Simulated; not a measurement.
# Two runs on FeCo₃

System: FeCo₃ (Pm-3m, 4 atoms in the cell).
Method of the first run: DFT r2SCAN, scalar-relativistic, plane waves, PAW, spin-polarised.

The structure derives from a Materials Project entry. Text and figures count atoms from 1; the logs count them from 0 in places.

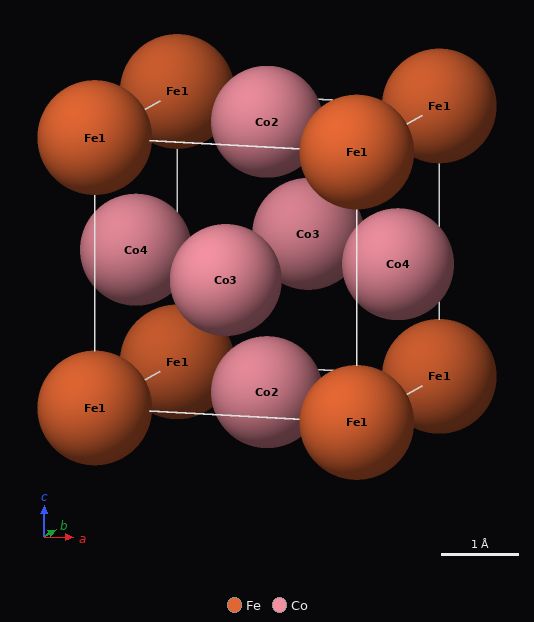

The structure as given in the input (spheres-only view of the cell of the calculation, seen slightly off an axis; atoms are numbered from 1 in the order of the input).

Input file, the first run:
```yaml
crystal:
  lattice:
    - [3.5721157895, 0.0, 0.0]
    - [0.0, 3.5721157895, 0.0]
    - [0.0, 0.0, 3.5721157895]
  atoms:
    - { symbol: Fe, position: [0.0, 0.0, 0.0], spin: 3.21 }
    - { symbol: Co, position: [0.5, 0.5, 0.0], spin: 2.09 }
    - { symbol: Co, position: [0.5, 0.0, 0.5], spin: 2.09 }
    - { symbol: Co, position: [0.0, 0.5, 0.5], spin: 2.09 }
basis:
  ecutwfc: 500
kpoints:
  mp_grid: { grid: [12, 12, 12] }
hamiltonian:
  xc: r2scan
scf:
  occupations: { method: gaussian, width: 0.1 }
output:
  forces: true
  stress: true
  eigenvalues: true
  populations: true
magnetization:
  spin_polarized: true
```

Command:
```bash
dft run input.yaml --threads 1 --pin off --max-ram 2560MiB --backend cpu --events-out ev --progress --plain --runs-dir out
```

Hardware: 1 thread of Intel Xeon @ 2.50GHz (Skylake/Cascade Lake), 64 GiB of memory available, shared host.

Output, shortened to warnings, some set-up lines, iterations and results (the first run):
```
Basis set: ecut = 500 eV, 1189 PW (Γ), exchange–correlation on 108×108×108 points (64 copies of the dense FFT grid, shifted against one another)
Symmetry: 48 space group operations
k-points: 84 of 1728
Initial density: superposition of atomic densities (chi_scale 0.1, normalization cell)
[...]
SCF iter   1: F=—  HF=-19878.759652 eV  |F-HF|=—  |Δ(HF+E_count)|=         —  Δρ=9.09e-2 (↑2.14e-2 ↓9.09e-2)  dr2=3.26e0  dr2_τ=2.89e-2  dr2_m=6.18e-1  M=8.830 μB ∫|m|=9.251 …
SCF iter   2: F=—  HF=-19878.335225 eV  |F-HF|=—  |Δ(HF+E_count)|=   4.24e-1  Δρ=2.53e-2 (↑9.05e-3 ↓2.53e-2)  dr2=3.09e-1  dr2_τ=2.42e-2  dr2_m=5.32e-2  M=8.634 μB ∫|m|=9.524 …
SCF iter   3: F=—  HF=-19879.240249 eV  |F-HF|=—  |Δ(HF+E_count)|=   9.05e-1  Δρ=1.17e-2 (↑8.01e-3 ↓1.17e-2)  dr2=5.66e-2  dr2_τ=1.89e-3  dr2_m=3.15e-3  M=8.486 μB ∫|m|=9.593 …
SCF iter   4: F=—  HF=-19879.788461 eV  |F-HF|=—  |Δ(HF+E_count)|=         —  Δρ=2.60e-2 (↑7.72e-3 ↓2.60e-2)  dr2=1.89e-1  dr2_τ=1.81e-3  dr2_m=5.79e-2  M=8.715 μB ∫|m|=9.793 …
SCF iter   5: F=—  HF=-19880.593132 eV  |F-HF|=—  |Δ(HF+E_count)|=   8.05e-1  Δρ=4.78e-2 (↑2.21e-2 ↓4.78e-2)  dr2=1.15e0  dr2_τ=3.48e-3  dr2_m=1.03e-1  M=8.322 μB ∫|m|=9.458 …
[... 12 lines ...]
SCF iter  18: F=—  HF=-19880.595064 eV  |F-HF|=—  |Δ(HF+E_count)|=   1.88e-6  Δρ=1.60e-5 (↑5.54e-6 ↓1.60e-5)  dr2=1.66e-7  dr2_τ=1.62e-9  dr2_m=1.65e-8  M=8.244 μB ∫|m|=9.324 …
SCF iter  19: F=—  HF=-19880.595064 eV  |F-HF|=—  |Δ(HF+E_count)|=   1.14e-9  Δρ=9.03e-6 (↑3.92e-6 ↓9.03e-6)  dr2=4.63e-8  dr2_τ=3.86e-10  dr2_m=5.34e-9  M=8.244 μB …
SCF iter  20: F=—  HF=-19880.595064 eV  |F-HF|=—  |Δ(HF+E_count)|=   2.04e-7  Δρ=2.94e-6 (↑1.32e-6 ↓2.94e-6)  dr2=5.84e-9  dr2_τ=4.73e-11  dr2_m=3.89e-10  M=8.244 μB …
SCF iter  21: F=-19880.595064 eV  HF=-19880.595064 eV  |F-HF|=1.40e-9  |Δ(HF+E_count)|=   1.25e-8  Δρ=1.79e-6 (↑9.71e-7 ↓1.79e-6)  dr2=2.40e-9  dr2_τ=3.08e-11  dr2_m=1.48e-10 …
SCF 1 converged in 21 iterations: F = -19880.595064 eV  dr2 = 2.40e-9
this state was not tested for a lower state beside it, because the mixer in use, unlike msr1, does not test its closes by its own steps (another_mixer; see scf.mixing.algorithm and scf.lower_state_search)
SCF converged after 21 iterations
Magnetization: 8.2441 μB (37.6220 up, 29.3780 down)
Absolute magnetization: 9.3278 μB (∫|ρ↑−ρ↓|, with the PAW one-centre terms)
Spin contamination: 0.2935 ħ² per cell (⟨S²⟩ above its minimum at these occupations)
Per-site moments (μB) at R_I (Å): [(2.960628772168621, 1.0419202603998325), (1.917386237416783, 1.0419202603998325), (1.9173862374167838, 1.0419202603998325), (1.9173862374167827, 1.0419202603998325)]
Free energy (F): -19880.595064 eV
Harris-Foulkes:  -19880.595064 eV  (|F-HF|=1.40e-9)
Internal energy: -19880.584034 eV  (E = F + TS)
E sigma→0 (E₀):  -19880.589549 eV
Entropy (-TS):   -0.011031 eV (-2.758 meV/atom)
Fermi energy:    18.078143 eV
--- Per-component energies (eV) ---
  E_band       = -1090.984962
  E_kinetic    = 1706.454870
  E_local      = -10791.809046  (includes V_loc(G=0)·N_el)
  E_nonlocal   = 1593.915816
  E_hartree    = 4522.268343
  E_xc         = -584.419462
  E_vxc        = -855.379914  (∫ρ·V_xc dr)
  E_paw        = -5951.613576  (= ΣΔE_a)
  E_vpaw       = -1844.830784  (= ΣTr[D̂ρ^β])
  E_aug_tail   = 0.000366  (compensation charges beyond the density's cutoff)
  E_vtau       = 56.125844  (kinetic-family band-sum trace: ∫τ·v_τ [+ j·A + Jᵃ·Aᵃ] dr)
  E_ewald      = -10374.206250
  E_core_change = -1.175094  (= ΣΔE_core)
  E_smearing   = -0.011031  (= −TS)
  E_closure    = 0.000000  (closes the sum)
  Σ components = -19880.595064   (vs F -19880.595064, Δ=0.00e0)
--- Forces (eV/Å), atoms counted from 1 ---
  atom   1  Fe    -0.00000000     0.00000000    -0.00000000
  atom   2  Co     0.00000000     0.00000000     0.00000000
  atom   3  Co     0.00000000    -0.00000000     0.00000000
  atom   4  Co     0.00000000     0.00000000     0.00000000
  max |Σ_I F_I| component: 1.99e-28 eV/Å
--- Stress (GPa, compression-positive) ---
       -5.690536      -0.000000       0.000000
       -0.000000      -5.690536       0.000000
        0.000000       0.000000      -5.690536
  P = ⅓ Tr σ = -5.6905 GPa (-56.905 kbar)
--- Löwdin populations: 4 sites ---
  site symbol       q [e]    m [muB]
     0     Fe     15.7201     2.9756
     1     Co     16.7571     1.9019
     2     Co     16.7571     1.9019
     3     Co     16.7571     1.9019
  spilling = 0.015052 (of n_electrons = 67.000000)
```

For the second run the input was changed thus:
```diff
-  ecutwfc: 500
+  ecutwfc: "800 eV"
+  hubbard: { sites: [{ species: Co, l: d, u_eff: 1.0 }], double_counting: fll }
-  populations: true
```

Predict how the results change.

The total energies belong to different models, so their difference says nothing on which is more stable or more accurate. The net moment of the cell goes from 8.24 to 8.34 μB. The pressure goes from −5.69 to −2.71 GPa. The number of SCF iterations is the same. The plane waves at Γ go from 1189 to 2325. On the same kind of shared host the second run took about 1.8 times as long.

Output, shortened to warnings, some set-up lines, iterations and results (the second run):
```
Basis set: ecut = 800 eV, 2325 PW (Γ), exchange–correlation on 144×144×144 points (64 copies of the dense FFT grid, shifted against one another)
Symmetry: 48 space group operations
k-points: 84 of 1728
Initial density: superposition of atomic densities (chi_scale 0.1, normalization cell)
[...]
SCF iter   1: F=—  HF=-19876.845430 eV  |F-HF|=—  |Δ(HF+E_count)|=         —  Δρ=5.12e-2 (↑3.33e-2 ↓5.12e-2)  dr2=1.85e0  dr2_τ=1.70e-1  dr2_m=3.48e-1  M=8.405 μB ∫|m|=8.626 …
SCF iter   2: F=—  HF=-19877.604010 eV  |F-HF|=—  |Δ(HF+E_count)|=   7.59e-1  Δρ=5.47e-2 (↑1.91e-2 ↓5.47e-2)  dr2=7.50e-1  dr2_τ=1.75e-2  dr2_m=4.61e-1  M=8.402 μB ∫|m|=8.809 …
SCF iter   3: F=—  HF=-19877.956690 eV  |F-HF|=—  |Δ(HF+E_count)|=   3.53e-1  Δρ=2.76e-2 (↑1.78e-2 ↓2.76e-2)  dr2=1.16e-1  dr2_τ=1.89e-2  dr2_m=1.81e-1  M=8.342 μB ∫|m|=8.885 …
SCF iter   4: F=—  HF=-19878.211317 eV  |F-HF|=—  |Δ(HF+E_count)|=   2.55e-1  Δρ=2.24e-2 (↑1.60e-2 ↓2.24e-2)  dr2=3.82e-2  dr2_τ=4.94e-3  dr2_m=1.35e-1  M=8.324 μB ∫|m|=8.982 …
SCF iter   5: F=—  HF=-19878.436262 eV  |F-HF|=—  |Δ(HF+E_count)|=   2.25e-1  Δρ=1.96e-2 (↑1.96e-2 ↓1.57e-2)  dr2=3.34e-2  dr2_τ=3.71e-3  dr2_m=1.22e-1  M=8.315 μB ∫|m|=9.075 …
[... 12 lines ...]
SCF iter  18: F=—  HF=-19878.856729 eV  |F-HF|=—  |Δ(HF+E_count)|=   2.00e-6  Δρ=4.86e-5 (↑4.86e-5 ↓4.30e-5)  dr2=3.03e-6  dr2_τ=4.24e-8  dr2_m=8.37e-8  M=8.341 μB ∫|m|=9.405 …
SCF iter  19: F=—  HF=-19878.856730 eV  |F-HF|=—  |Δ(HF+E_count)|=   2.19e-7  Δρ=2.68e-5 (↑2.45e-5 ↓2.68e-5)  dr2=4.78e-7  dr2_τ=6.97e-9  dr2_m=4.51e-8  M=8.341 μB ∫|m|=9.404 …
SCF iter  20: F=—  HF=-19878.856730 eV  |F-HF|=—  |Δ(HF+E_count)|=   2.66e-7  Δρ=1.95e-5 (↑1.95e-5 ↓1.65e-5)  dr2=2.64e-7  dr2_τ=3.48e-9  dr2_m=6.15e-9  M=8.341 μB ∫|m|=9.404 …
SCF iter  21: F=-19878.856730 eV  HF=-19878.856730 eV  |F-HF|=4.72e-8  |Δ(HF+E_count)|=   1.48e-7  Δρ=8.52e-6 (↑8.52e-6 ↓8.32e-6)  dr2=5.45e-8  dr2_τ=1.50e-9  dr2_m=3.35e-9  …
SCF 1 converged in 21 iterations: F = -19878.856730 eV  dr2 = 5.45e-8
this state was not tested for a lower state beside it, because the mixer in use, unlike msr1, does not test its closes by its own steps (another_mixer; see scf.mixing.algorithm and scf.lower_state_search)
SCF converged after 21 iterations
Magnetization: 8.3406 μB (37.6703 up, 29.3297 down)
Absolute magnetization: 9.4079 μB (∫|ρ↑−ρ↓|, with the PAW one-centre terms)
Spin contamination: 0.3184 ħ² per cell (⟨S²⟩ above its minimum at these occupations)
Per-site moments (μB) at R_I (Å): [(2.981186605100783, 1.0419202603998325), (1.9413060392329238, 1.0419202603998325), (1.941306039232924, 1.0419202603998325), (1.9413060392329238, 1.0419202603998325)]
Free energy (F): -19878.856730 eV
Harris-Foulkes:  -19878.856730 eV  (|F-HF|=4.72e-8)
Internal energy: -19878.845599 eV  (E = F + TS)
E sigma→0 (E₀):  -19878.851165 eV
Entropy (-TS):   -0.011131 eV (-2.783 meV/atom)
Fermi energy:    18.122306 eV
--- Per-component energies (eV) ---
  E_band       = -1094.323168
  E_kinetic    = 1706.392004
  E_local      = -10800.538146  (includes V_loc(G=0)·N_el)
  E_nonlocal   = 1598.973079
  E_hartree    = 4529.246713
  E_xc         = -584.134581
  E_vxc        = -854.942363  (∫ρ·V_xc dr)
  E_hubbard    = 1.661549  (on-site DFT+U / exact-exchange correction)
  E_vhub       = -8.335376  (the Hubbard potential's part of the band-sum identity)
  E_paw        = -5955.064766  (= ΣΔE_a)
  E_vpaw       = -1850.449843  (= ΣTr[D̂ρ^β])
  E_aug_tail   = -0.000108  (compensation charges beyond the density's cutoff)
  E_vtau       = 56.097523  (kinetic-family band-sum trace: ∫τ·v_τ [+ j·A + Jᵃ·Aᵃ] dr)
  E_ewald      = -10374.206250
  E_core_change = -1.175094  (= ΣΔE_core)
  E_smearing   = -0.011131  (= −TS)
  E_closure    = -0.000000  (closes the sum)
  Σ components = -19878.856730   (vs F -19878.856730, Δ=0.00e0)
--- Forces (eV/Å), atoms counted from 1 ---
  atom   1  Fe    -0.00000000     0.00000000     0.00000000
  atom   2  Co     0.00000000    -0.00000000     0.00000000
  atom   3  Co     0.00000000    -0.00000000    -0.00000000
  atom   4  Co     0.00000000    -0.00000000     0.00000000
  max |Σ_I F_I| component: 2.12e-28 eV/Å
--- Stress (GPa, compression-positive) ---
       -2.713174       0.000000       0.000000
        0.000000      -2.713174       0.000000
        0.000000      -0.000000      -2.713174
  P = ⅓ Tr σ = -2.7132 GPa (-27.132 kbar)
Occupation matrices written to [file]
```

The two runs side by side:

| quantity | the first run | the second run |
| --- | --- | --- |
| outcome | converged | converged |
| free energy per atom (eV) | −4970.1488 | −4969.7142 |
| energy per atom, smearing taken to zero (eV) | −4970.1474 | −4969.7128 |
| gap on the mesh (eV) | 0.00 | 0.00 |
| net moment of the cell (μB) | 8.24 | 8.34 |
| absolute moment of the cell (μB) | 9.33 | 9.41 |
| pressure (GPa) | −5.69 | −2.71 |
| largest force (eV/Å) | 0.000 | 0.000 |
| SCF iterations | 21 | 21 |
| irreducible k-points | 84 | 84 |
| plane waves at Γ | 1189 | 2325 |
| wall time (shared host) | 1.8 min | 3.3 min |

For both runs: Warnings: no lower state was ruled out. For the first run: The electronic state found may not be the lowest one. The cell is under a tension of 5.7 GPa at this level, so it is not at its volume of zero pressure.
